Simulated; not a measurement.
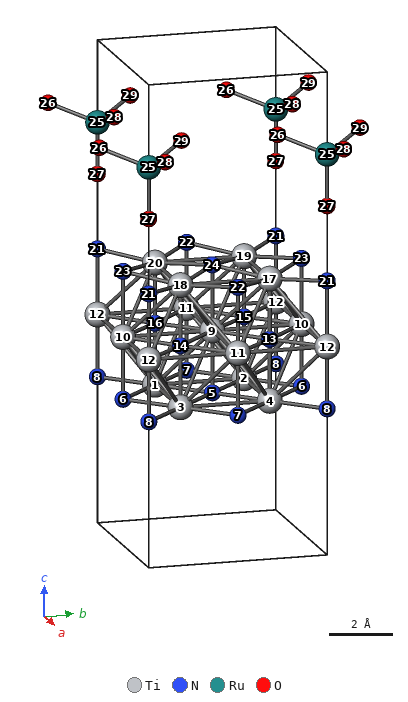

*The structure as given in the input (ball-and-stick view of the cell of the calculation, with the vacuum cut short, seen slightly off an axis; atoms are numbered from 1 in the order of the input). An atom can appear more than once, as a periodic image.*

Geometry relaxation, with input and output: Ti₁₂RuN₁₂O₄ (part 1 of 4)

- system: Ti₁₂RuN₁₂O₄ (slab, 29 atoms in the cell)
- method: DFT PBE+D3(BJ), scalar-relativistic, plane waves, PAW, no spin polarisation

The structure derives from an entry of the Crystallography Open Database. The input holds or restrains some coordinates. It belongs to a series of runs on one base structure; here: 1 RuO4 a cell, donor, over a top N site. Figures and captions count atoms from 1; the log counts them from 0 in places.

What the program printed
```
Engine: dft, x86_64-unknown-linux-gnu
Pseudopotentials: kind: paw
Pseudopotential: Ti, paw, valence charge 12, recommended cutoff 420 eV (normal), Ti.paw
Pseudopotential: N, paw, valence charge 5, recommended cutoff 420 eV (normal), N.paw
Pseudopotential: Ru, paw, valence charge 16, recommended cutoff 420 eV (normal), Ru.paw
Pseudopotential: O, paw, valence charge 6, recommended cutoff 420 eV (normal), O.paw
Functional definition: PBE
  parameter kappa = 0.804
  parameter beta = 0.06672455060314922
  exchange = pbe_x(kappa = kappa, mu = beta*pi^2/3)
  correlation = pbe_c(beta = beta)
Crystal: 29 atoms, lattice volume = 866.168 Å³
Basis set: ecut = 420 eV, 16865 PW (Γ), exchange–correlation on 80×80×360 points (8 copies of the dense FFT grid, shifted against one another)
Bands: 151, of which v1, the nominal top of the filled ones, is band 122 counted from 1 (121 counted from 0)
Symmetry: 1 space group operations
Space group: P1 (ITA 1), of the structure as read, at distance tolerance 9.5e-5 Å
k-points: 5 of 9 (time reversal used)
Non-local potential: Ti, projectors of the file, l = 0: 3, l = 1: 2, l = 2: 3, l = 3: 1
Non-local potential: N, projectors of the file, l = 0: 2, l = 1: 2, l = 2: 1
Non-local potential: Ru, projectors of the file, l = 0: 3, l = 1: 2, l = 2: 2, l = 3: 1
Non-local potential: O, projectors of the file, l = 0: 2, l = 1: 2, l = 2: 1
PAW form: soft (Blöchl's): semilocal exchange-correlation on the pseudo side does not see the compensation charge
PAW one-centre angular grid: Ti, 590 points (default); XC on 64 Gauss nodes
PAW one-centre angular grid: N, 110 points (default); XC on 64 Gauss nodes
PAW one-centre angular grid: Ru, 590 points (default); XC on 64 Gauss nodes
PAW one-centre angular grid: O, 110 points (default); XC on 64 Gauss nodes
Initial density: superposition of atomic densities (neutral atoms: chi_scale 0, normalization atom), corrected by the library's trained network
Initial wavefunctions: pseudopotential atomic-orbital guess
Functional: x = pbe(κ = 0.804, μ = 0.2195149727645171), c = pbe(β = 0.06672455060314922)
SCF iter   1: F=—  HF=-42790.833746 eV  |F-HF|=—  |Δ(HF+E_count)|=         —  Δρ=3.35e-2  dr2=8.42e1  ethr=1.77e-3  p=-0.486 e·Å  D=-1.02e-1 V/Å  ΔV_dip=2.49 eV  dr2_dipole=3.90e1  V_vac-E_F(+/−)=5.52/3.04 eV  ⟨swp⟩=7.2  Hψ=3305  notcnv=0
efield: sawtooth ramp at fractional position 0.9904 (placed from the atoms, in the widest stretch of the axis that holds none; the zero of the levels goes with the place), width 0.0400; the density the first Hamiltonian is built on has a dipole p = -0.486 e·Å; the dipole correction subtracts the counter field D = -1.02e-1 V/Å, which shifts the + side's vacuum level by +2.49 eV against the − side's; the planar-averaged density in the ramp window peaks in size at 1.9e-5 e/Å³
preconditioner: auto → LDOS  [metal: Δε(μ)=0.061 eV  Ē_g=8.442 eV  σ=0.100 eV  W_gap=0.34  n_scr=148 (ndim 8)  ℏωp=14.9 eV  f_vac=0.604  D(μ)=16.67/eV (n_scr^D=94)  β→1.0]
SCF iter   2: F=—  HF=-42789.692757 eV  |F-HF|=—  |Δ(HF+E_count)|=    1.14e0  Δρ=1.16e-2  dr2=2.60e0  ethr=1.77e-3  p=-0.802 e·Å  D=-1.68e-1 V/Å  ΔV_dip=4.10 eV  dr2_dipole=8.14e-1  V_vac-E_F(+/−)=6.06/1.96 eV  ⟨swp⟩=2.4  Hψ=959  notcnv=0  defer=89
SCF iter   3: F=—  HF=-42790.163920 eV  |F-HF|=—  |Δ(HF+E_count)|=   4.71e-1  Δρ=1.38e-2  dr2=3.81e0  ethr=1.07e-3  p=-0.924 e·Å  D=-1.93e-1 V/Å  ΔV_dip=4.73 eV  dr2_dipole=1.52e0  V_vac-E_F(+/−)=6.88/2.15 eV  ⟨swp⟩=2.6  Hψ=1292  notcnv=0  defer=70
SCF iter   4: F=—  HF=-42790.110834 eV  |F-HF|=—  |Δ(HF+E_count)|=   5.31e-2  Δρ=6.96e-3  dr2=2.06e0  ethr=1.07e-3  p=-0.869 e·Å  D=-1.82e-1 V/Å  ΔV_dip=4.45 eV  dr2_dipole=9.91e-1  V_vac-E_F(+/−)=6.74/2.29 eV  ⟨swp⟩=2.0  Hψ=1224  notcnv=0  defer=71
SCF iter   5: F=—  HF=-42790.149462 eV  |F-HF|=—  |Δ(HF+E_count)|=   3.86e-2  Δρ=5.55e-3  dr2=1.63e0  ethr=8.45e-4  p=-0.834 e·Å  D=-1.74e-1 V/Å  ΔV_dip=4.27 eV  dr2_dipole=7.70e-1  V_vac-E_F(+/−)=6.72/2.45 eV  ⟨swp⟩=2.8  Hψ=942  notcnv=0  defer=66
SCF iter   6: F=—  HF=-42790.117700 eV  |F-HF|=—  |Δ(HF+E_count)|=   3.18e-2  Δρ=5.19e-3  dr2=1.60e0  ethr=6.66e-4  p=-0.810 e·Å  D=-1.69e-1 V/Å  ΔV_dip=4.14 eV  dr2_dipole=7.24e-1  V_vac-E_F(+/−)=6.62/2.48 eV  ⟨swp⟩=1.6  Hψ=775  notcnv=0  defer=66
SCF iter   7: F=—  HF=-42790.026145 eV  |F-HF|=—  |Δ(HF+E_count)|=   9.16e-2  Δρ=4.96e-3  dr2=1.39e0  ethr=6.55e-4  p=-0.750 e·Å  D=-1.57e-1 V/Å  ΔV_dip=3.84 eV  dr2_dipole=5.74e-1  V_vac-E_F(+/−)=6.35/2.51 eV  ⟨swp⟩=2.0  Hψ=860  notcnv=0  defer=29
SCF iter   8: F=—  HF=-42789.969689 eV  |F-HF|=—  |Δ(HF+E_count)|=   5.65e-2  Δρ=4.29e-3  dr2=1.15e0  ethr=5.68e-4  p=-0.722 e·Å  D=-1.51e-1 V/Å  ΔV_dip=3.69 eV  dr2_dipole=4.96e-1  V_vac-E_F(+/−)=6.22/2.53 eV  ⟨swp⟩=1.0  Hψ=709  notcnv=0  defer=28
SCF iter   9: F=—  HF=-42789.906709 eV  |F-HF|=—  |Δ(HF+E_count)|=   6.30e-2  Δρ=3.44e-3  dr2=6.88e-1  ethr=4.71e-4  p=-0.682 e·Å  D=-1.42e-1 V/Å  ΔV_dip=3.49 eV  dr2_dipole=2.94e-1  V_vac-E_F(+/−)=6.03/2.54 eV  ⟨swp⟩=1.4  Hψ=837  notcnv=0  defer=21
SCF iter  10: F=—  HF=-42790.242638 eV  |F-HF|=—  |Δ(HF+E_count)|=   3.36e-1  Δρ=2.32e-2  dr2=3.89e1  ethr=2.82e-4  p=-0.589 e·Å  D=-1.23e-1 V/Å  ΔV_dip=3.01 eV  dr2_dipole=1.79e1  V_vac-E_F(+/−)=5.79/2.77 eV  ⟨swp⟩=2.0  Hψ=1005  notcnv=0  defer=20  recentre
SCF iter  11: F=—  HF=-42790.432219 eV  |F-HF|=—  |Δ(HF+E_count)|=   1.90e-1  Δρ=2.85e-2  dr2=5.73e1  ethr=2.82e-4  p=-0.571 e·Å  D=-1.19e-1 V/Å  ΔV_dip=2.92 eV  dr2_dipole=2.60e1  V_vac-E_F(+/−)=5.75/2.83 eV  ⟨swp⟩=1.0  Hψ=833  notcnv=0  defer=33
SCF iter  12: F=—  HF=-42790.254852 eV  |F-HF|=—  |Δ(HF+E_count)|=   1.77e-1  Δρ=2.38e-2  dr2=4.02e1  ethr=2.82e-4  p=-0.590 e·Å  D=-1.23e-1 V/Å  ΔV_dip=3.02 eV  dr2_dipole=1.86e1  V_vac-E_F(+/−)=5.78/2.76 eV  ⟨swp⟩=1.2  Hψ=673  notcnv=0  defer=33
SCF iter  13: F=—  HF=-42789.935355 eV  |F-HF|=—  |Δ(HF+E_count)|=   3.19e-1  Δρ=3.96e-3  dr2=9.98e-1  ethr=2.82e-4  p=-0.704 e·Å  D=-1.47e-1 V/Å  ΔV_dip=3.60 eV  dr2_dipole=4.40e-1  V_vac-E_F(+/−)=6.13/2.53 eV  ⟨swp⟩=2.0  Hψ=1019  notcnv=0  defer=33
SCF iter  14: F=—  HF=-42790.169050 eV  |F-HF|=—  |Δ(HF+E_count)|=   2.34e-1  Δρ=2.13e-2  dr2=3.15e1  ethr=2.82e-4  p=-0.593 e·Å  D=-1.24e-1 V/Å  ΔV_dip=3.03 eV  dr2_dipole=1.47e1  V_vac-E_F(+/−)=5.80/2.76 eV  ⟨swp⟩=1.6  Hψ=873  notcnv=0  defer=30  recentre
SCF iter  15: F=—  HF=-42789.894643 eV  |F-HF|=—  |Δ(HF+E_count)|=   2.74e-1  Δρ=2.78e-3  dr2=4.49e-1  ethr=2.82e-4  p=-0.676 e·Å  D=-1.41e-1 V/Å  ΔV_dip=3.46 eV  dr2_dipole=1.96e-1  V_vac-E_F(+/−)=6.00/2.54 eV  ⟨swp⟩=2.0  Hψ=804  notcnv=0  defer=30
SCF iter  16: F=—  HF=-42789.892043 eV  |F-HF|=—  |Δ(HF+E_count)|=   2.60e-3  Δρ=3.33e-3  dr2=7.95e-1  ethr=1.84e-4  p=-0.650 e·Å  D=-1.36e-1 V/Å  ΔV_dip=3.33 eV  dr2_dipole=3.65e-1  V_vac-E_F(+/−)=5.90/2.57 eV  ⟨swp⟩=1.0  Hψ=870  notcnv=0  defer=20
SCF iter  17: F=—  HF=-42789.885089 eV  |F-HF|=—  |Δ(HF+E_count)|=   6.95e-3  Δρ=8.19e-4  dr2=1.14e-2  ethr=1.84e-4  p=-0.663 e·Å  D=-1.38e-1 V/Å  ΔV_dip=3.39 eV  dr2_dipole=3.13e-3  V_vac-E_F(+/−)=5.94/2.55 eV  ⟨swp⟩=1.0  Hψ=675  notcnv=0  defer=20
SCF iter  18: F=—  HF=-42789.886130 eV  |F-HF|=—  |Δ(HF+E_count)|=   1.04e-3  Δρ=5.31e-4  dr2=1.20e-2  ethr=4.68e-6  p=-0.664 e·Å  D=-1.39e-1 V/Å  ΔV_dip=3.39 eV  dr2_dipole=4.76e-3  V_vac-E_F(+/−)=5.94/2.55 eV  ⟨swp⟩=2.0  Hψ=991  notcnv=0  defer=20
SCF iter  19: F=—  HF=-42789.886867 eV  |F-HF|=—  |Δ(HF+E_count)|=   7.36e-4  Δρ=9.97e-4  dr2=6.59e-2  ethr=4.68e-6  p=-0.658 e·Å  D=-1.37e-1 V/Å  ΔV_dip=3.37 eV  dr2_dipole=2.95e-2  V_vac-E_F(+/−)=5.92/2.56 eV  ⟨swp⟩=1.2  Hψ=676  notcnv=0  defer=20  recentre
SCF iter  20: F=—  HF=-42789.886349 eV  |F-HF|=—  |Δ(HF+E_count)|=   5.18e-4  Δρ=3.31e-4  dr2=6.92e-3  ethr=4.68e-6  p=-0.663 e·Å  D=-1.38e-1 V/Å  ΔV_dip=3.39 eV  dr2_dipole=3.20e-3  V_vac-E_F(+/−)=5.94/2.55 eV  ⟨swp⟩=1.0  Hψ=675  notcnv=0  defer=20
SCF iter  21: F=—  HF=-42789.886314 eV  |F-HF|=—  |Δ(HF+E_count)|=   3.46e-5  Δρ=7.21e-5  dr2=1.79e-4  ethr=2.84e-6  p=-0.662 e·Å  D=-1.38e-1 V/Å  ΔV_dip=3.38 eV  dr2_dipole=7.86e-5  V_vac-E_F(+/−)=5.94/2.55 eV  ⟨swp⟩=1.0  Hψ=675  notcnv=0  defer=20
SCF iter  22: F=—  HF=-42789.886348 eV  |F-HF|=—  |Δ(HF+E_count)|=   3.41e-5  Δρ=8.85e-5  dr2=6.36e-4  ethr=7.33e-8  p=-0.661 e·Å  D=-1.38e-1 V/Å  ΔV_dip=3.38 eV  dr2_dipole=3.22e-4  V_vac-E_F(+/−)=5.94/2.55 eV  ⟨swp⟩=2.2  Hψ=956  notcnv=0  defer=20
SCF iter  23: F=—  HF=-42789.886345 eV  |F-HF|=—  |Δ(HF+E_count)|=   2.97e-6  Δρ=3.99e-5  dr2=1.21e-4  ethr=7.33e-8  p=-0.661 e·Å  D=-1.38e-1 V/Å  ΔV_dip=3.38 eV  dr2_dipole=6.10e-5  V_vac-E_F(+/−)=5.94/2.56 eV  ⟨swp⟩=1.0  Hψ=675  notcnv=0  defer=20
SCF iter  24: F=-42789.886346 eV  HF=-42789.886346 eV  |F-HF|=3.46e-7  |Δ(HF+E_count)|=   1.37e-6  Δρ=1.05e-5  dr2=2.82e-6  ethr=1.64e-8  p=-0.661 e·Å  D=-1.38e-1 V/Å  ΔV_dip=3.38 eV  dr2_dipole=1.06e-6  V_vac-E_F(+/−)=5.94/2.56 eV  ⟨swp⟩=25.4  Hψ=8115  notcnv=0
SCF 1 converged in 24 iterations: F = -42789.886346 eV  dr2 = 2.82e-6
  greatest PAW one-centre occupation: 0.999 electrons in one spin orbital (limit 2), on the Ti atom at site 17 (counted from 0), in its partial waves of l = 0
relax step   1: F+E_penalty+E_count = -42789.88634615 eV  Δ(F+E_penalty+E_count) = +0.000e0 eV  max|allowed force component| = 1.570e0 eV/Å  Δτ_max = 0.0000 Å  (24 SCF iters, dr2 threshold 4.00e-5 eV, accepted)
Initial density: handed on by an earlier stage of this run
Initial wavefunctions: those handed on with the density
iter 1 solved again at ethr=2.94e-4 eV; its pass at ethr=3.10e-3 eV (dr2=7.18e-1 eV) is discarded
SCF iter   1: F=—  HF=-42790.080130 eV  |F-HF|=—  |Δ(HF+E_count)|=         —  Δρ=8.03e-3  dr2=6.00e-1  ethr=2.94e-4  p=-0.661 e·Å  D=-1.38e-1 V/Å  ΔV_dip=3.38 eV  dr2_dipole=1.26e-1  V_vac-E_F(+/−)=5.91/2.53 eV  ⟨swp⟩=2.0  Hψ=3024  notcnv=0  defer=22
efield: sawtooth ramp at fractional position 0.9904 (handed on by an earlier solve), width 0.0400; the density the first Hamiltonian is built on has a dipole p = -0.661 e·Å; the dipole correction subtracts the counter field D = -1.38e-1 V/Å, which shifts the + side's vacuum level by +3.38 eV against the − side's; the planar-averaged density in the ramp window peaks in size at 5.5e-6 e/Å³
preconditioner: auto → LDOS  [metal: Δε(μ)=0.073 eV  Ē_g=8.412 eV  σ=0.100 eV  W_gap=0.36  n_scr=148 (ndim 8)  ℏωp=14.9 eV  f_vac=0.603  D(μ)=20.79/eV (n_scr^D=112)  β→1.0]
SCF iter   2: F=—  HF=-42790.027059 eV  |F-HF|=—  |Δ(HF+E_count)|=   5.31e-2  Δρ=4.62e-3  dr2=1.72e-1  ethr=2.46e-4  p=-0.637 e·Å  D=-1.33e-1 V/Å  ΔV_dip=3.26 eV  dr2_dipole=5.82e-3  V_vac-E_F(+/−)=5.83/2.57 eV  ⟨swp⟩=3.0  Hψ=1414  notcnv=0  defer=22
SCF iter   3: F=—  HF=-42789.978752 eV  |F-HF|=—  |Δ(HF+E_count)|=   4.83e-2  Δρ=1.25e-3  dr2=1.62e-2  ethr=7.04e-5  p=-0.646 e·Å  D=-1.35e-1 V/Å  ΔV_dip=3.30 eV  dr2_dipole=1.91e-3  V_vac-E_F(+/−)=5.87/2.57 eV  ⟨swp⟩=3.0  Hψ=1361  notcnv=0  defer=22
SCF iter   4: F=—  HF=-42789.977222 eV  |F-HF|=—  |Δ(HF+E_count)|=   1.53e-3  Δρ=4.72e-4  dr2=2.90e-3  ethr=6.62e-6  p=-0.644 e·Å  D=-1.34e-1 V/Å  ΔV_dip=3.29 eV  dr2_dipole=4.17e-4  V_vac-E_F(+/−)=5.87/2.57 eV  ⟨swp⟩=3.0  Hψ=1526  notcnv=0  defer=32
SCF iter   5: F=—  HF=-42789.977395 eV  |F-HF|=—  |Δ(HF+E_count)|=   1.72e-4  Δρ=3.29e-4  dr2=1.20e-3  ethr=1.19e-6  p=-0.643 e·Å  D=-1.34e-1 V/Å  ΔV_dip=3.29 eV  dr2_dipole=8.89e-5  V_vac-E_F(+/−)=5.87/2.58 eV  ⟨swp⟩=2.0  Hψ=1019  notcnv=0  defer=32
SCF iter   6: F=—  HF=-42789.977508 eV  |F-HF|=—  |Δ(HF+E_count)|=   1.14e-4  Δρ=2.32e-4  dr2=6.37e-4  ethr=4.92e-7  p=-0.643 e·Å  D=-1.34e-1 V/Å  ΔV_dip=3.29 eV  dr2_dipole=2.61e-5  V_vac-E_F(+/−)=5.87/2.58 eV  ⟨swp⟩=2.0  Hψ=994  notcnv=0  defer=32
SCF iter   7: F=—  HF=-42789.977628 eV  |F-HF|=—  |Δ(HF+E_count)|=   1.20e-4  Δρ=1.13e-4  dr2=1.59e-4  ethr=2.61e-7  p=-0.643 e·Å  D=-1.34e-1 V/Å  ΔV_dip=3.29 eV  dr2_dipole=3.26e-9  V_vac-E_F(+/−)=5.87/2.58 eV  ⟨swp⟩=2.0  Hψ=1012  notcnv=0  defer=32
SCF iter   8: F=-42789.977707 eV  HF=-42789.977706 eV  |F-HF|=1.55e-6  |Δ(HF+E_count)|=   7.75e-5  Δρ=6.19e-5  dr2=3.58e-5  ethr=4.10e-8  p=-0.644 e·Å  D=-1.34e-1 V/Å  ΔV_dip=3.29 eV  dr2_dipole=7.22e-9  V_vac-E_F(+/−)=5.87/2.58 eV  ⟨swp⟩=24.6  Hψ=8807  notcnv=0
SCF 2 converged in 8 iterations: F = -42789.977707 eV  dr2 = 3.58e-5
[... from here on the iterations of each SCF are left out, up to the last one ...]
relax step   2: F+E_penalty+E_count = -42789.97770712 eV  Δ(F+E_penalty+E_count) = -9.136e-2 eV  max|allowed force component| = 4.013e-1 eV/Å  Δτ_max = 0.1448 Å  (8 SCF iters, dr2 threshold 1.00e-4 eV, accepted)
[... from here on the SCF iterations and repeated set-up lines of each step are left out, up to the last step ...]
SCF 3 converged in 9 iterations: F = -42789.995710 eV  dr2 = 4.08e-6
relax step   3: F+E_penalty+E_count = -42789.99570990 eV  Δ(F+E_penalty+E_count) = -1.800e-2 eV  max|allowed force component| = 1.739e-1 eV/Å  Δτ_max = 0.1139 Å  (9 SCF iters, dr2 threshold 1.01e-5 eV, accepted)
SCF 4 converged in 11 iterations: F = -42790.002173 eV  dr2 = 3.30e-7
relax step   4: F+E_penalty+E_count = -42790.00217323 eV  Δ(F+E_penalty+E_count) = -6.463e-3 eV  max|allowed force component| = 8.961e-2 eV/Å  Δτ_max = 0.1404 Å  (11 SCF iters, dr2 threshold 1.98e-6 eV, accepted)
SCF 5 converged in 13 iterations: F = -42790.016027 eV  dr2 = 8.04e-8
relax step   5: F+E_penalty+E_count = -42790.01602713 eV  Δ(F+E_penalty+E_count) = -1.385e-2 eV  max|allowed force component| = 4.105e-1 eV/Å  Δτ_max = 0.1951 Å  (13 SCF iters, accepted)
SCF 6 converged in 8 iterations: F = -42790.057965 eV  dr2 = 2.69e-5
relax step   6: F+E_penalty+E_count = -42790.05796451 eV  Δ(F+E_penalty+E_count) = -4.194e-2 eV  max|allowed force component| = 3.561e-1 eV/Å  Δτ_max = 0.1955 Å  (8 SCF iters, dr2 threshold 4.47e-5 eV, accepted)
SCF 7 converged in 8 iterations: F = -42790.120670 eV  dr2 = 7.36e-5
relax step   7: F+E_penalty+E_count = -42790.12066989 eV  Δ(F+E_penalty+E_count) = -6.271e-2 eV  max|allowed force component| = 3.076e-1 eV/Å  Δτ_max = 0.1958 Å  (8 SCF iters, dr2 threshold 9.54e-5 eV, accepted)
SCF 8 converged in 9 iterations: F = -42790.201366 eV  dr2 = 4.09e-5
relax step   8: F+E_penalty+E_count = -42790.20136595 eV  Δ(F+E_penalty+E_count) = -8.070e-2 eV  max|allowed force component| = 2.781e-1 eV/Å  Δτ_max = 0.1951 Å  (9 SCF iters, dr2 threshold 7.05e-5 eV, accepted)
SCF 9 converged in 10 iterations: F = -42790.292941 eV  dr2 = 4.07e-5
relax step   9: F+E_penalty+E_count = -42790.29294101 eV  Δ(F+E_penalty+E_count) = -9.158e-2 eV  max|allowed force component| = 2.221e-1 eV/Å  Δτ_max = 0.1946 Å  (10 SCF iters, dr2 threshold 5.77e-5 eV, accepted)
SCF 10 converged in 11 iterations: F = -42790.396261 eV  dr2 = 1.71e-5
relax step  10: F+E_penalty+E_count = -42790.39626087 eV  Δ(F+E_penalty+E_count) = -1.033e-1 eV  max|allowed force component| = 2.090e-1 eV/Å  Δτ_max = 0.1951 Å  (11 SCF iters, dr2 threshold 3.15e-5 eV, accepted)
SCF 11 converged in 11 iterations: F = -42790.514256 eV  dr2 = 1.57e-5
relax step  11: F+E_penalty+E_count = -42790.51425648 eV  Δ(F+E_penalty+E_count) = -1.180e-1 eV  max|allowed force component| = 2.787e-1 eV/Å  Δτ_max = 0.1957 Å  (11 SCF iters, dr2 threshold 2.79e-5 eV, accepted)
SCF 12 converged in 10 iterations: F = -42790.649277 eV  dr2 = 5.03e-5
relax step  12: F+E_penalty+E_count = -42790.64927684 eV  Δ(F+E_penalty+E_count) = -1.350e-1 eV  max|allowed force component| = 3.889e-1 eV/Å  Δτ_max = 0.1968 Å  (10 SCF iters, dr2 threshold 6.88e-5 eV, accepted)
SCF 13 converged in 11 iterations: F = -42790.808556 eV  dr2 = 1.86e-5
```

Cost: the PBE+D3(BJ) relaxation behind this (29 atoms in its input) needed 32 min of wall time on 8 threads of AMD EPYC (Zen 3), with a peak memory of 3.1 GiB. Launch command: `dft run input.yaml --threads 8 --pin off --max-ram 20480MiB --backend cpu --events-out ev --progress --plain --runs-dir out`. The host was shared, so the time is rough. The program was a development build.
